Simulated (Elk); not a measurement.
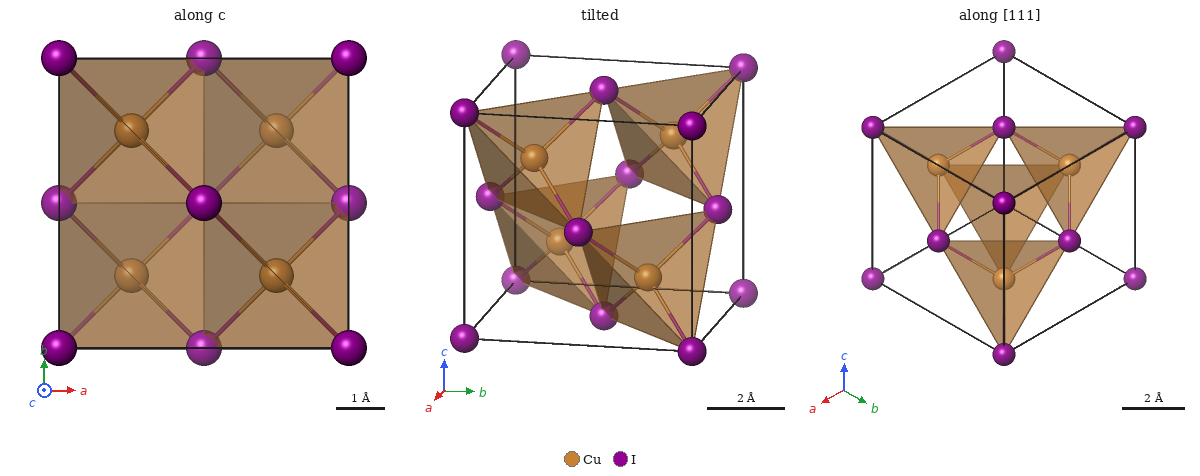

The image is a polyhedral drawing of a crystal, viewed along the c axis, slightly off an axis and along [111]. The parallelepiped is the conventional unit cell.

The composition is CuI.

**What is the name of this structure type?**

Zinc blende (sphalerite type).

**Describe the environment of the Cu atoms.**

Four I in a tetrahedral arrangement at about 2.6 Å.

**Does the bonding give isolated units, chains, sheets or a framework?**

The bonds build a three-dimensional framework.

**What shapes are drawn, and how do they link up?**

The polyhedra are CuI4 tetrahedra; they share corners.

The structure was taken from a structure as deposited in the Crystallography Open Database. Earlier steps of the study, as a rule a relaxation of our own, may have changed the cell and positions, so they can lie some per cent off the listed ones. It went into a calculation with Elk.

Cost: the Elk run behind this (2 atoms in its input) needed 3.2 min (wall time) on one thread of Intel Xeon 6975P-C (Granite Rapids). Command: `OMP_NUM_THREADS=1 elk`. The host was shared, so the time is rough.
